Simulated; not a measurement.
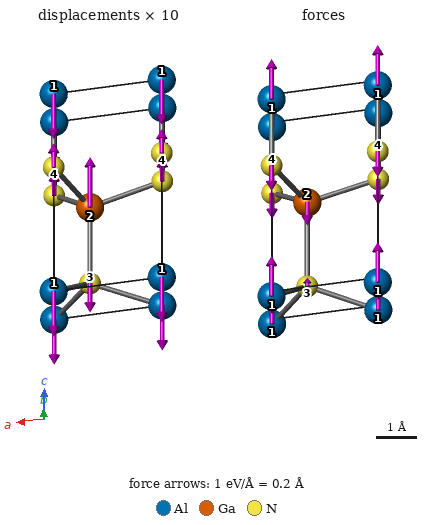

Left: a symmetric starting cell of AlGaN2, with purple arrows for the displacements applied to it (without the part that the change of the cell carries along). Right: the displaced structure with the computed forces. Besides, the cell is strained by −0.2 % along c and −1.7 % across it (volume −3.7 %). Style: ball-and-stick. Shown: the cell of the calculation, from a free direction.

Computed with DFT r2SCAN, scalar-relativistic, plane waves, PAW. Settings: plane-wave cutoff 500 eV; k-point mesh 12 × 12 × 6; occupations gaussian; smearing width 0.02 eV; no spin polarisation.

Q: How do the forces relate to the distortion?

A: Atoms are displaced by up to 0.13 Å (root mean square over those that move 0.10 Å) relative to the cell: Al1 0.12 Å along −c, Ga2 0.13 Å along +c, N3 0.08 Å along −c. No relaxation follows. The starting cell wasn't computed here and needn't be at equilibrium, so pressure and forces aren't due to the change alone. Near-neighbour distances before and after: Ga–N 1.964 → 2.164 Å, Al–N 1.891 → 1.709 Å, Ga–N 1.935 → 1.882 Å, Al–N 1.904 → 1.887 Å. The space group stays P3m1 (No. 156). The pressure is 13.9 GPa (not all of it need come from the change, since the unchanged cell can be under pressure at this level too). The principal stresses (compression positive) are 16.7 GPa along c and 12.4 GPa across it. The largest force is 5.2 eV/Å, on Al1, along +c. The forces mostly point back along the displacements (cosine −0.93).

The r2SCAN single point behind this (4 atoms in its input) took 35 s of wall time on one thread (processor not recorded). Launch command: `dft run input.yaml --threads 1 --pin off --max-ram 1331MiB --backend cpu --events-out ev --progress --plain --runs-dir out`. The program was a development build.
